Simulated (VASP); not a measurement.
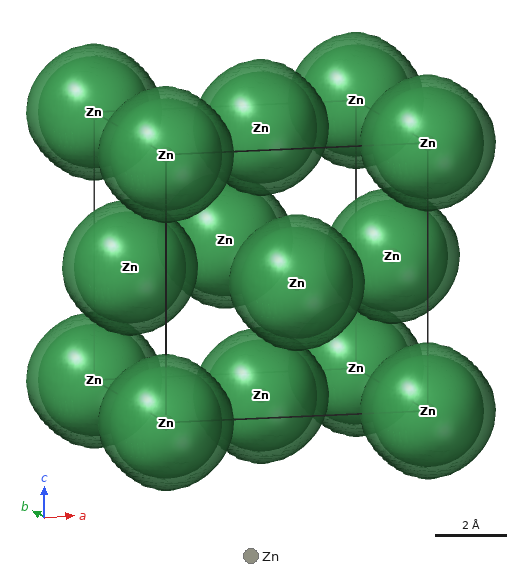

The picture shows: Zn. Isosurface of the electron localisation function at 0.55 (green), seen slightly off an axis. Core shells and regions of very low density are left out.

Space group Fm-3m; a cell that goes back to a database of computed crystals (as listed there, or changed since), not necessarily the ambient phase.

These are results of VASP 6.6.1, Kohn-Sham DFT of a periodic cell, PBEsol with D3(BJ), VASP PAW PBE potentials, recommended, not measurements.

In a PAW calculation such maps are meaningful between the atoms, not at the nuclei.

Question: Describe the localisation domains.

Answer: The surface consists of four regions wrapped around Zn (the valence shell of each), counted in one cell of 4 atoms. Regions shared between cells count once.

Values along some short contacts:

Cost: the PBEsol+D3(BJ) single point behind this took 10 s (wall time) on one MPI rank of Intel Xeon Platinum 8488C (Sapphire Rapids). The command was `mpirun -np 1 vasp_std > vasp.out`. The host was shared with other jobs, which can slow a run.
